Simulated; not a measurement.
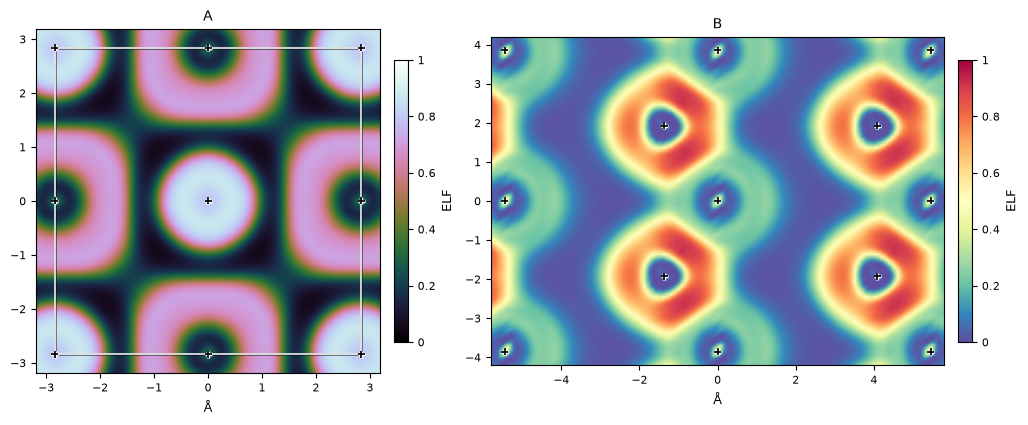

The ELF of 2 systems, each on a plane through atoms (crosses mark nuclei in the plane).

These are results of Kohn-Sham DFT of a periodic cell, RPBE, built-in PAW, not measurements.

System 1: LuAs, the (001) plane of the conventional cell. Space group Fm-3m; a cell that goes back to a database of computed crystals (as listed there, or changed since), not necessarily the ambient phase; computed pressure about 3 GPa in this cell.

```
Lu As
1.0
     5.67638    0.00000    0.00000
     0.00000    5.67638    0.00000
     0.00000    0.00000    5.67638
Lu As
4 4
Direct
  0.50000 0.00000 0.00000
  0.00000 0.50000 0.00000
  0.00000 0.00000 0.50000
  0.50000 0.50000 0.50000
  0.00000 0.00000 0.00000
  0.50000 0.50000 0.00000
  0.50000 0.00000 0.50000
  0.00000 0.50000 0.50000
```

System 2: GaP, the (110) plane of the conventional cell. Space group F-43m; computed pressure about 5 GPa in this cell.

```
CELL_PARAMETERS angstrom
5.45050 0.00000 0.00000
0.00000 0.00000 -5.45050
0.00000 5.45050 0.00000
ATOMIC_POSITIONS crystal
Ga 0.50000 0.50000 0.00000
Ga 0.00000 0.50000 0.50000
Ga 0.00000 0.00000 0.00000
Ga 0.50000 0.00000 0.50000
P 0.75000 0.75000 0.25000
P 0.25000 0.75000 0.75000
P 0.25000 0.25000 0.25000
P 0.75000 0.25000 0.75000
```

### Which map belongs to which system?

Panel A is system 1, LuAs: the plane holds Lu and As. Lu–As (2.84 Å): the ELF is about 0.35 at the midpoint. Panel B is system 2, GaP: the plane holds Ga and P. Ga–P (2.36 Å): the ELF peaks at about 0.90 in the valence shell of P, 0.8 Å from its nucleus, and is about 0.75 at the midpoint.

Wall time of the runs with 2 atoms in the input: RPBE single point, 1.6 s; RPBE band structure, 3 s. They ran on 2 threads of Arm Neoverse V1. Launch command: `dft run input.yaml --threads 2 --pin off --max-ram 5632MiB --backend cpu --events-out ev --progress --plain --runs-dir out`. This isn't a like-for-like benchmark. The hosts were shared, and the program was a development build.
